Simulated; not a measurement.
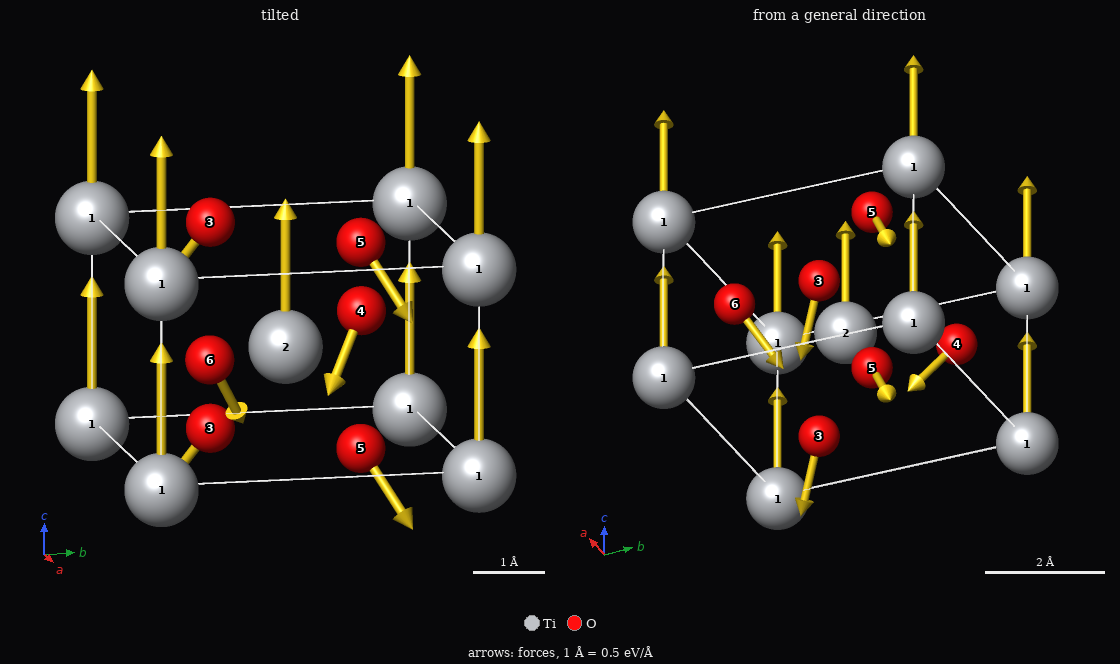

Crystal structure, spheres-only style, seen slightly off an axis and from a general direction. The simulation cell is outlined; an atom on or near a face, edge or corner is repeated at each equivalent position. The arrows are the computed forces on the atoms.

System: TiO2. All computed values are from DFT PBE+U, scalar-relativistic, plane waves, PAW. Settings: a 420 eV plane-wave basis, 6×6×10 k-mesh, Gaussian smearing of 0.05 eV, U_eff = 4.00 eV on Ti d, no spin polarisation.

> Is the structure at a minimum of the energy?

No. The atoms still feel forces of up to about 0.83 eV/Å, far above a usual threshold of 0.01 to 0.03 eV/Å.

> Where does the largest force act?

Ti1 and Ti2, about 0.83 eV/Å.

> What is the mean force per element?

Mean magnitudes: about Ti 0.83 eV/Å, O 0.54 eV/Å.

The structure was taken from a structure as deposited in the Crystallography Open Database. The cell was then strained or its atoms displaced on purpose. A calculation with the program used it as input.

A run of the PBE+U single point behind this (6 atoms in its input) took 18 s on 2 threads of Intel Xeon at 2.5 GHz (Skylake/Cascade Lake), with a peak memory of 0.45 GiB. The host was shared, and the program was a development build.
